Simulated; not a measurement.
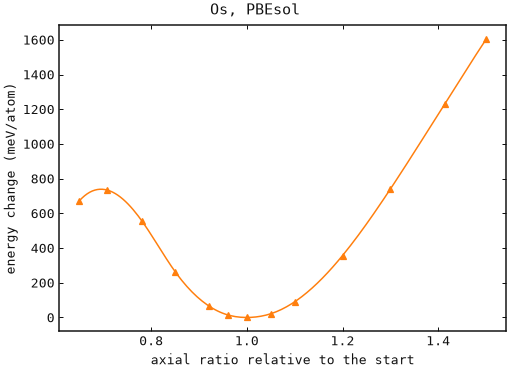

The figure shows the energy change against relative axial ratio for Os, space group Fm-3m (No. 225).

The given structure:
```xyz
1
Lattice="0.0000 1.9450 1.9450 1.9450 0.0000 1.9450 1.9450 1.9450 0.0000" Properties=species:S:1:pos:R:3 pbc="T T T"
Os    0.0000    0.0000    0.0000
```

Method: deformation of a crystal at fixed volume, lengths along the axis scaled against those across it, fractional coordinates fixed, by plane-wave density functional theory with PAW datasets, free energies less that of the undisturbed cell, pressure positive in compression; scalar-relativistic. Level: PBEsol, no spin polarisation.

```tsv
setting	value
wave cutoff	420 eV
k mesh	24×24×24
occupations	Gaussian
smearing width	0.15 eV
k shift	(0, 0, 0) (mesh steps)
start	as given
path	tetragonal
axis direction	(0, 0, 1) (Cartesian unit vector)
```

From this curve and the settings, what does the calculation give for the pressure at the same points?

The pressure goes from −9.4 GPa at relative axial ratio 0.650 to 23.3 GPa at 1.500, not monotonically, with a low of −20.1 GPa at 1.000, and changes sign near 1.33.

```json
{"axial ratio relative to the start": "0.650", "pressure (GPa)": "-9.4"}
{"axial ratio relative to the start": "0.707", "pressure (GPa)": "-9.1"}
{"axial ratio relative to the start": "0.780", "pressure (GPa)": "-11.4"}
{"axial ratio relative to the start": "0.850", "pressure (GPa)": "-15.8"}
{"axial ratio relative to the start": "0.920", "pressure (GPa)": "-18.9"}
{"axial ratio relative to the start": "0.960", "pressure (GPa)": "-19.8"}
{"axial ratio relative to the start": "1.000", "pressure (GPa)": "-20.1"}
{"axial ratio relative to the start": "1.050", "pressure (GPa)": "-19.7"}
{"axial ratio relative to the start": "1.100", "pressure (GPa)": "-18.3"}
{"axial ratio relative to the start": "1.200", "pressure (GPa)": "-12.5"}
{"axial ratio relative to the start": "1.300", "pressure (GPa)": "-3.2"}
{"axial ratio relative to the start": "1.414", "pressure (GPa)": "10.8"}
{"axial ratio relative to the start": "1.500", "pressure (GPa)": "23.3"}
```

Keep in mind: reference crystal is not relaxed.

Time and hardware: 13 of the runs behind this (PBEsol single point) needed 5.8 to 16 s of wall time each (median 12 s), on one thread of Arm Neoverse V1. Launch command: `dft run input.yaml --threads 1 --pin off --max-ram 2560MiB --backend cpu --events-out ev --progress --plain --runs-dir out`. The hosts were shared, and the program was a development build.
